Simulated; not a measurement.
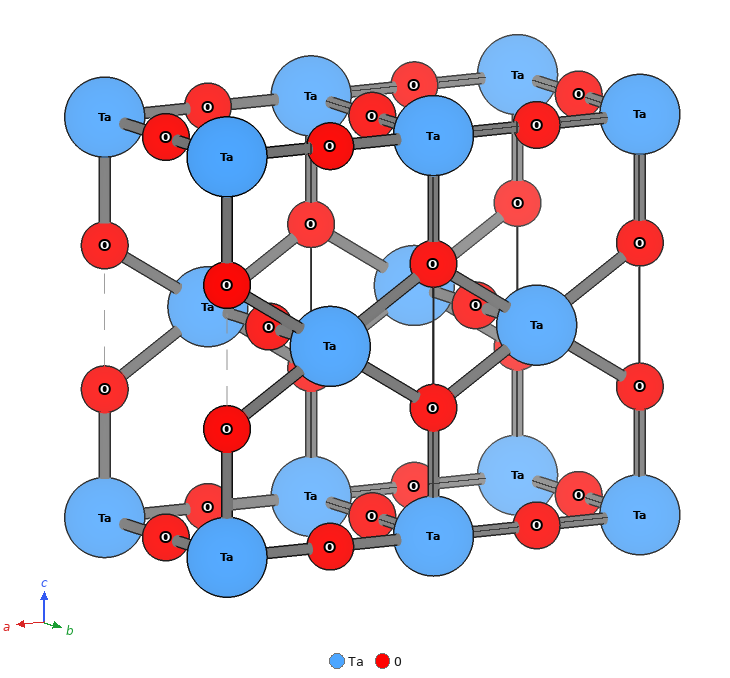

This ball-and-stick model is shown from a general direction. The solid frame is a single conventional unit cell within a 2×1×1 block.

Summary of the structure:

This is Ta2O5. The symmetry is that of Pmmm (No. 47), on a primitive orthorhombic lattice. Counting shared atoms by their share gives 2 Ta, 5 O, or 7 atoms. Around each Ta lie six O. Counting contacts within bonding distance, the coordination numbers are O 2 to 3 (mean 2.4). The bonds build a three-dimensional framework.

The cell started as a structure listed in the Materials Project. The cell was then strained or its atoms displaced on purpose. A calculation with the program used it as input.

At this level of theory the run's own cell isn't at rest (stretched, at -25 GPa), so its distances can differ from those at equilibrium, the more so the softer the solid.

Time and hardware: the r2SCAN single point behind this (7 atoms in its input) took 12 s of wall time on 2 threads of virtual AMD Turin (Zen 5), with a peak memory of 0.74 GiB. The host was shared with other jobs. The program was a development build.
